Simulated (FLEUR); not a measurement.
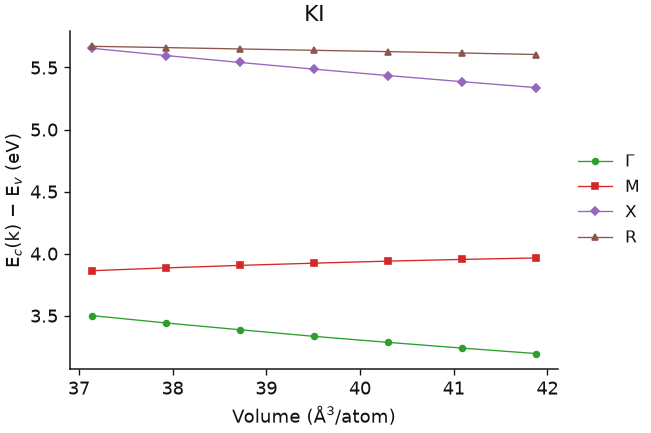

Lowest conduction level at each named k point, counted from the valence-band top at M.

System: CsCl-type KI, space group Pm-3m, 2 atoms in the cell. The cell is scaled uniformly. Method: PBE, all-electron, no spin polarisation, no spin-orbit coupling, 6×6×6 k mesh (FLEUR MaX-R8.1 (patched build s14)).

How does each level move from 37.14 Å³/atom to 41.88 Å³/atom?

Γ falls by 0.31 eV, M rises by 0.10 eV, X falls by 0.31 eV and R falls by 0.07 eV.

What are the deformation potentials dE/d ln V?

Straight lines against ln V have slopes of −2.5 eV at Γ, +0.9 eV at M, −2.6 eV at X and −0.5 eV at R.

Which of these conduction levels is lowest, and does that change?

The lowest is the one at Γ, over the whole range, so among these points the gap stays indirect.

The values:
```csv
volume,Γ (eV),M (eV),X (eV),R (eV)
37.14 Å³/atom,3.50,3.86,5.65,5.67
37.93 Å³/atom,3.44,3.88,5.60,5.66
38.72 Å³/atom,3.39,3.90,5.54,5.65
39.51 Å³/atom,3.33,3.92,5.49,5.64
40.30 Å³/atom,3.28,3.94,5.43,5.63
41.09 Å³/atom,3.24,3.95,5.39,5.62
41.88 Å³/atom,3.19,3.96,5.34,5.60
```

Spin-orbit coupling is left out, which matters for I. LDA, GGA and most meta-GGA functionals understate gaps. The usual form of KI is rocksalt.

Wall time of the runs with 2 atoms in the input: PBE equation of state (6 runs), 32 to 33 s each; PBE single point, 45 s. They ran on one thread of AMD EPYC 7B13 (Zen 3). Launch command: `inpgen -f crystal.txt -profile fastHighL; fleur`. This isn't a like-for-like benchmark. The hosts were shared, so the times are rough.
